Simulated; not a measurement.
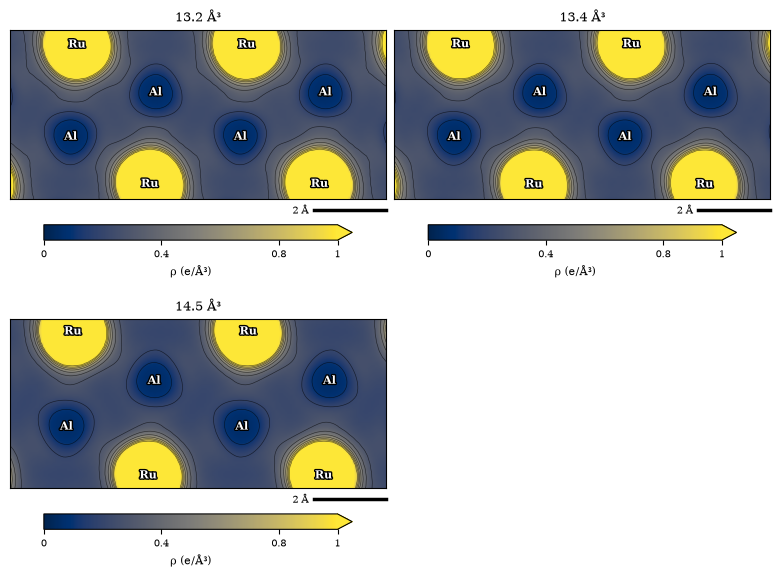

Al₂Ru. The valence pseudo-density of cells scaled evenly to different volumes (given per atom above each panel), on the (001) plane of each (indices in the axes of the cell below), at one length scale and on one colour scale.

A structure from a database of computed crystals, not necessarily the ambient phase.

Computed with Kohn-Sham DFT of a periodic cell, LDA, built-in PAW.

The density is the valence pseudo-density of a PAW calculation; it isn't the true density close to the nuclei.

The largest cell:

```yaml
crystal:
  lattice:
    - [-1.59103, 1.59103, 4.30461]
    - [1.59103, -1.59103, 4.30461]
    - [1.59103, 1.59103, -4.30461]
  atoms:
    - { symbol: Ru, position: [0.00000, 0.00000, 0.00000] }
    - { symbol: Al, position: [0.34080, 0.34080, 0.00000] }
    - { symbol: Al, position: [0.65920, 0.65920, 0.00000] }
```

| volume (Å³/atom) | Al–Ru contact in the plane (Å) | ρ at its midpoint (e/Å³) | pressure (GPa) | 
| --- | --- | --- | --- |
| 13.16 | 2.549 | 0.396 | 3.1 | 
| 13.43 | 2.567 | 0.385 | −1.0 | 
| 14.25 | 2.618 | ? | ? | 
| 14.53 | 2.635 | 0.345 | −13.4 | 

**What values belong in the row with question marks?**

Over the known rows ln ρ falls by 1.61 per Å of Al–Ru distance (a least-squares line), which gives 0.355 e/Å³ at 2.618 Å; the calculation gives 0.354 e/Å³. For the pressure, a straight line in volume between the neighbouring rows gives −10.2 GPa; the calculation gives −10.8, lower because pressure rises ever faster on compression.

Time and hardware: 4 timed runs behind this (LDA single point; inputs of 3 atoms) took 3.3 to 3.6 s of wall time each, on 2 threads of Arm Neoverse V2. Launch command: `dft run input.yaml --threads 2 --pin off --max-ram 5632MiB --backend cpu --events-out ev --progress --plain --runs-dir out`. The hosts were shared, and the program was a development build.
